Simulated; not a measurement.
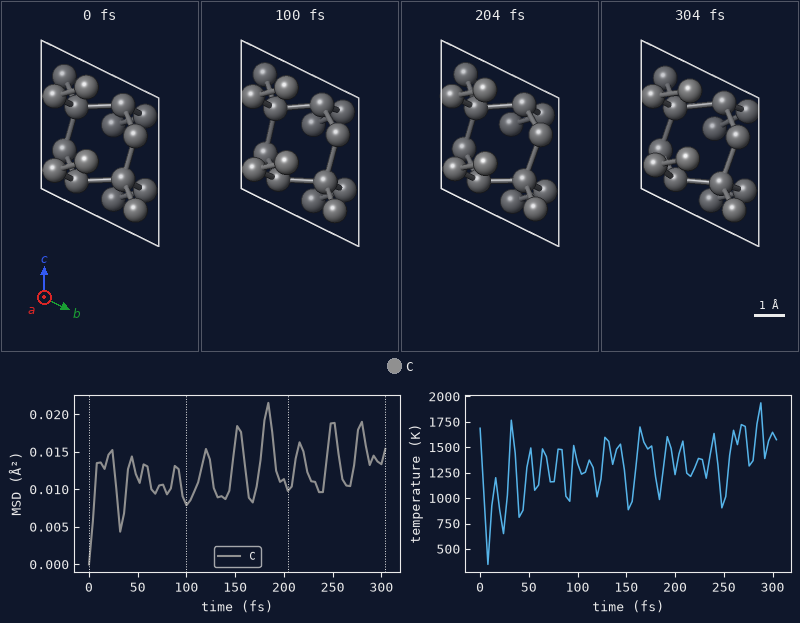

First-principles dynamics of a 16-atom cell of C (set up in P6_3/mmc), 304 fs long. Frames and the history of the run. A ball-and-stick model of the simulation cell, seen along the a axis. Bonds to atoms that aren't drawn are left out.

Computed with an electronic-structure code, DFT PBEsol, scalar-relativistic, plane waves, PAW. Settings: plane-wave cutoff 420 eV; k-point mesh 4 × 4 × 4; Fermi-Dirac smearing 0.155 eV; volume 1.06 times that of the reference cell; Langevin thermostat (NVT); set temperature 1800 K; time step 4 fs; friction 0.005 per fs.

The input:
```yaml
crystal:
  lattice:
    - [1.2857821601, -2.2270400288, -4.1993773704]
    - [1.2857821601, -2.2270400288, 4.1993773704]
    - [-5.1431286405, 1.0e-10, 0.0]
  atoms:
    - { symbol: C, position: [0.1354166667, 0.1979166667, 0.3333333333] }
    - { symbol: C, position: [0.6354166667, 0.6979166667, 0.3333333333] }
    - { symbol: C, position: [0.1354166667, 0.1979166667, 0.8333333333] }
    - { symbol: C, position: [0.6354166667, 0.6979166667, 0.8333333333] }
    - { symbol: C, position: [0.0520833333, 0.6145833333, 0.1666666667] }
    - { symbol: C, position: [0.5520833333, 0.1145833333, 0.1666666667] }
    - { symbol: C, position: [0.0520833333, 0.6145833333, 0.6666666667] }
    - { symbol: C, position: [0.5520833333, 0.1145833333, 0.6666666667] }
    - { symbol: C, position: [0.9479166667, 0.3854166667, 0.3333333333] }
    - { symbol: C, position: [0.4479166667, 0.8854166667, 0.3333333333] }
    - { symbol: C, position: [0.9479166667, 0.3854166667, 0.8333333333] }
    - { symbol: C, position: [0.4479166667, 0.8854166667, 0.8333333333] }
    - { symbol: C, position: [0.8645833333, 0.8020833333, 0.1666666667] }
    - { symbol: C, position: [0.3645833333, 0.3020833333, 0.1666666667] }
    - { symbol: C, position: [0.8645833333, 0.8020833333, 0.6666666667] }
    - { symbol: C, position: [0.3645833333, 0.3020833333, 0.6666666667] }
basis:
  ecutwfc: 420
kpoints:
  mp_grid: { grid: [4, 4, 4], shift: [0.5, 0.5, 0.5] }
hamiltonian:
  xc: pbesol
scf:
  occupations: { method: fermi_dirac, width: 0.1551 }
  lower_state_search: "off"
  convergence: { dr2_threshold: 1.0e-07 }
output:
  forces: true
  stress: true
md:
  timestep: 4.0
  n_steps: 76
  ensemble: nvt_langevin
  temperature: 1800.0
  initial_velocities: maxwell_boltzmann
  seed: 90268
  friction: 0.005
```

Launched with:
```bash
dft run input.yaml --threads 4 --pin off --max-ram 5120MiB --backend cpu --events-out ev --progress --plain --runs-dir out
```

**Describe the run.**

The mean temperature in the second half is 1406 K (standard deviation 242 K). The potential energy in the second half lies on average 179 meV per atom above the first frame. The mean pressure there is −18.1 GPa. In the second half of the run the atoms are, in the root-mean-square, this far from where they began (common drift taken out): C 0.12 Å. That is small against the typical shortest distance between atoms in the first frame, about 1.6 Å: the atoms vibrate about their sites and the arrangement holds. The time step of 4 fs is long for the fastest vibrations here (lightest element carbon).

Timing: the PBEsol dynamics run behind this (16 atoms in its input) needed 2.3 min (wall time) on 4 threads (processor not recorded). The program was a development build.
